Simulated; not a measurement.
Al₁₈CuAs₁₈ (cell with a defect)

Input file:

```
crystal:
  lattice:
    - [6.0624807897, -3.5001749159, 6.6411715153]
    - [0.0, 7.0003498318, 6.6411715153]
    - [-6.0624807897, -3.5001749159, 6.6411715153]
  atoms:
    - { symbol: Al, position: [0.222453929, 0.222453929, 0.5557872623] }
    - { symbol: Al, position: [0.8891205957, 0.5557872623, 0.5557872623] }
    - { symbol: Al, position: [0.5557872623, 0.222453929, 0.222453929] }
    - { symbol: Al, position: [0.8851709389, 0.2162406369, 0.8900426993] }
    - { symbol: Al, position: [0.222453929, 0.5557872623, 0.222453929] }
    - { symbol: Al, position: [0.5557872623, 0.8891205957, 0.5557872623] }
    - { symbol: Al, position: [0.888575399, 0.8852518875, 0.223042256] }
    - { symbol: Al, position: [0.5557872623, 0.5557872623, 0.8891205957] }
    - { symbol: Al, position: [0.2169676248, 0.8993950133, 0.887418623] }
    - { symbol: Al, position: [0.6113428179, 0.2780094846, 0.6113428179] }
    - { symbol: Al, position: [0.2780094846, 0.6113428179, 0.6113428179] }
    - { symbol: Al, position: [0.9446761512, 0.2780094846, 0.2780094846] }
    - { symbol: Al, position: [0.2780094846, 0.2780094846, 0.9446761512] }
    - { symbol: Al, position: [0.6113428179, 0.6113428179, 0.2780094846] }
    - { symbol: Al, position: [0.9446761512, 0.9446761512, 0.6113428179] }
    - { symbol: Al, position: [0.2780094846, 0.9446761512, 0.2780094846] }
    - { symbol: Al, position: [0.9446761512, 0.6113428179, 0.9446761512] }
    - { symbol: Al, position: [0.6113428179, 0.9446761512, 0.9446761512] }
    - { symbol: As, position: [0.3473238488, 0.3473238488, 0.6806571821] }
    - { symbol: As, position: [0.0139905154, 0.6806571821, 0.6806571821] }
    - { symbol: As, position: [0.6806571821, 0.3473238488, 0.3473238488] }
    - { symbol: As, position: [0.0192492937, 0.3516980613, 0.0064573141] }
    - { symbol: As, position: [0.3473238488, 0.6806571821, 0.3473238488] }
    - { symbol: As, position: [0.6806571821, 0.0139905154, 0.6806571821] }
    - { symbol: As, position: [0.0129292919, 0.0221379046, 0.3433179466] }
    - { symbol: As, position: [0.6806571821, 0.6806571821, 0.0139905154] }
    - { symbol: As, position: [0.3460840093, 0.0155747424, 0.0098704445] }
    - { symbol: As, position: [0.7362127377, 0.4028794043, 0.7362127377] }
    - { symbol: As, position: [0.4028794043, 0.7362127377, 0.7362127377] }
    - { symbol: As, position: [0.069546071, 0.4028794043, 0.4028794043] }
    - { symbol: As, position: [0.4028794043, 0.4028794043, 0.069546071] }
    - { symbol: As, position: [0.7362127377, 0.7362127377, 0.4028794043] }
    - { symbol: As, position: [0.0736832985, 0.0757580189, 0.735834778] }
    - { symbol: As, position: [0.4028794043, 0.069546071, 0.4028794043] }
    - { symbol: As, position: [0.0698029792, 0.732087518, 0.0711340415] }
    - { symbol: As, position: [0.7389172359, 0.0741017397, 0.0672749204] }
    - { symbol: Cu, position: [0.0607854533, 0.0582801145, 0.0605591781], spin: 2.0 }
  host:
    lattice:
      - [4.0416538598, 0.0, 0.0]
      - [-2.0208269299, 3.5001749159, 0.0]
      - [0.0, 0.0, 6.6411715153]
    atoms:
      - { symbol: Al, position: [0.3333333333, 0.6666666667, 0.0006951204] }
      - { symbol: Al, position: [0.6666666667, 0.3333333333, 0.5006951204] }
      - { symbol: As, position: [0.3333333333, 0.6666666667, 0.3753048796] }
      - { symbol: As, position: [0.6666666667, 0.3333333333, 0.8753048796] }
basis:
  ecutwfc: 420
  xc_grid: 2
kpoints:
  mp_grid: { grid: [2, 2, 2], shift: [0.5, 0.5, 0.5] }
hamiltonian:
  xc: pbe
scf:
  occupations: { method: gaussian, width: 0.01 }
output:
  forces: true
  stress: false
  eigenvalues: true
  populations: true
  charged_corrections:
    defect_position: [0.05952381, 0.05952381, 0.05952381]
    epsilon: [[11.2462, 0.0, 0.0], [0.0, 11.2462, 0.0], [0.0, 0.0, 12.0316]]
  write_density: true
  write_potential: true
  elf: true
  volumetric_format: npy
magnetization:
  spin_polarized: true
relax:
  adjacent_minimum: "off"
  f_tol: 0.025
  max_steps: 45
```

Launched as:

```sh
dft run input.yaml --threads 4 --pin off --max-ram 10240MiB --backend cpu --events-out ev --progress --plain --runs-dir out
```

The fields are those of the run's last geometry, not of the input's.

Spin-polarised.

Theory: DFT PBE, scalar-relativistic, plane waves, PAW.

The density is the valence pseudo-density of a PAW calculation; it isn't the true density close to the nuclei.

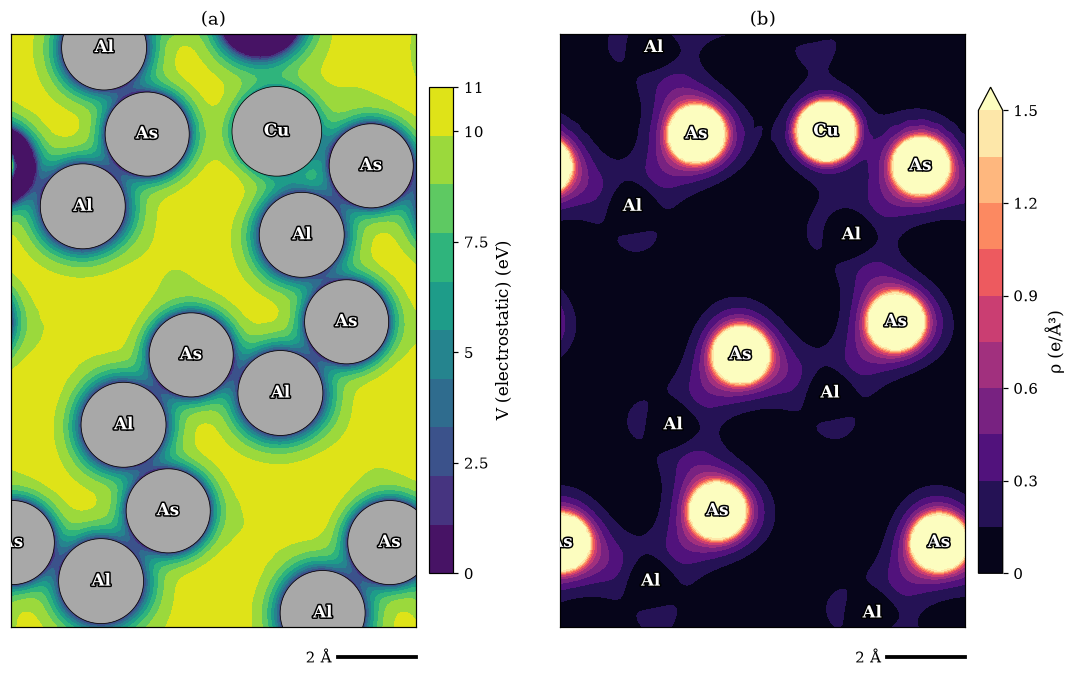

Figure 1. (a) electrostatic potential energy of an electron; (b) valence charge density (pseudo) on the (11̄0) plane of the calculation cell. Grey discs cover the atomic cores in the potential map.

> Describe what can be read from this map.

The section cuts through Al, As and Cu sites.

Cu–As (2.57 Å): the density is about 0.33 e/Å³ at the midpoint.
Al–Cu (2.72 Å): ρ is about 0.21 e/Å³ halfway.

Between the atoms the lowest density in this plane is 0.01 e/Å³.
Outside the cores the potential energy rises away from the atoms and is highest about 2.4 Å from the nearest atoms; its zero is arbitrary.

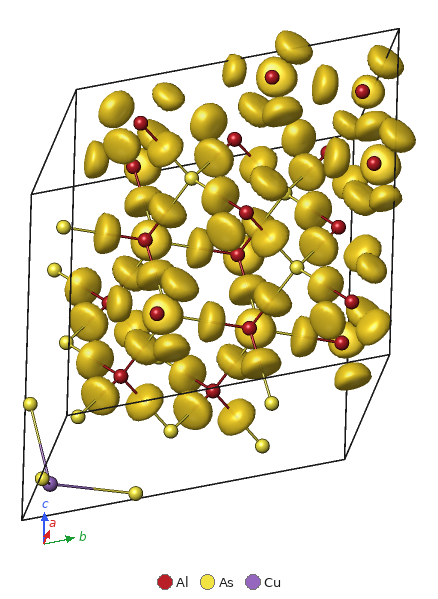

Figure 2. Isosurface of the electron localisation function at 0.8 (yellow), seen at an oblique angle. Only the valence region is drawn (cores and ρ < 0.01 e/Å³ removed). Sticks mark near contacts.

> What do the ELF domains correspond to?

At this value the surface marks out 72 regions between bonded Al–As atoms, counted in one cell of 37 atoms. Regions shared between cells count once.


Al–As (2.46 Å): the ELF peaks at about 0.90 between the atoms. Cu–As (2.57 Å): the ELF is about 0.35 at the midpoint.

> Does the calculation give a band gap?

It has no gap at the Fermi level in this calculation.

Timing: the PBE relaxation behind this (37 atoms in its input) took 4.2 min on 4 threads of Intel Xeon Platinum 8488C (Sapphire Rapids), with a peak memory of 3.8 GiB. The machine was shared with other jobs. The program was a development build.
